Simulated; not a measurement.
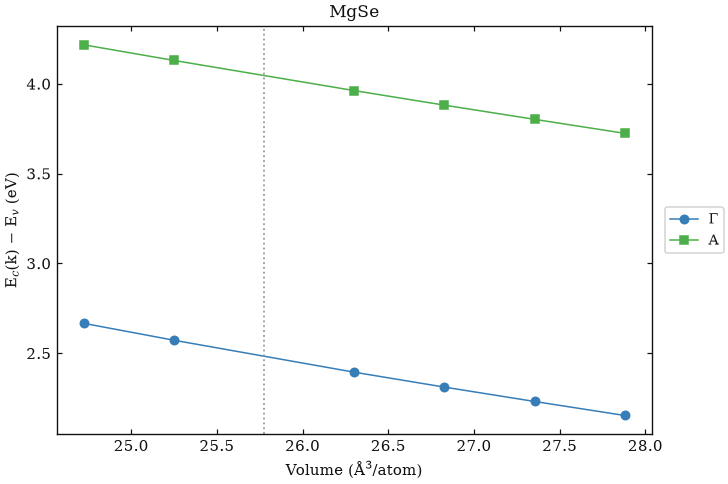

Lowest conduction level at each named k point, counted from the valence-band top at Γ. One run is left out (dotted line).

System: wurtzite MgSe, space group P6_3mc (No. 186), 4 atoms in the cell. The cell is scaled at fixed shape and fractional positions. At 26.30 Å³/atom, a = 4.221 Å, c = 6.817 Å (hexagonal axes). Method: LDA, all-electron LAPW, no spin polarisation, no spin-orbit coupling, 7×7×4 k mesh.

```
       volume  Γ (eV)  A (eV)  pressure (GPa)
24.72 Å³/atom    2.67    4.22             1.3
25.25 Å³/atom    2.57    4.13             0.1
26.30 Å³/atom    2.39    3.96            −1.8
26.83 Å³/atom    2.31    3.88            −2.6
27.35 Å³/atom    2.23    3.80            −3.3
27.88 Å³/atom    2.15    3.72            −4.0
```

**Fill in the row for 25.78 Å³/atom.**

Fits through the other points against the logarithm of the volume give 2.48 eV at Γ and 4.05 eV at A (straight lines). The run itself gives 2.48 and 4.04 eV, within 0.01 eV of the estimates.

**What are the deformation potentials dE/d ln V?**

Straight lines against ln V have slopes of −4.3 eV at Γ and −4.1 eV at A.

Spin-orbit coupling is left out, which matters for Se. LDA, GGA and most meta-GGA functionals understate gaps. The usual form of MgSe is rocksalt.

Wall time of the runs with 4 atoms in the input: LDA single point (6 runs), 13 to 14 s each; LDA band structure, 18 s. They ran on 2 threads of Arm Neoverse V2. Launch command: `dft run input.yaml --threads 2 --pin off --max-ram 6144MiB --backend cpu --events-out ev --progress --plain --runs-dir out`. Each time covers all that its run computed. The hosts were shared, and the program was a development build.
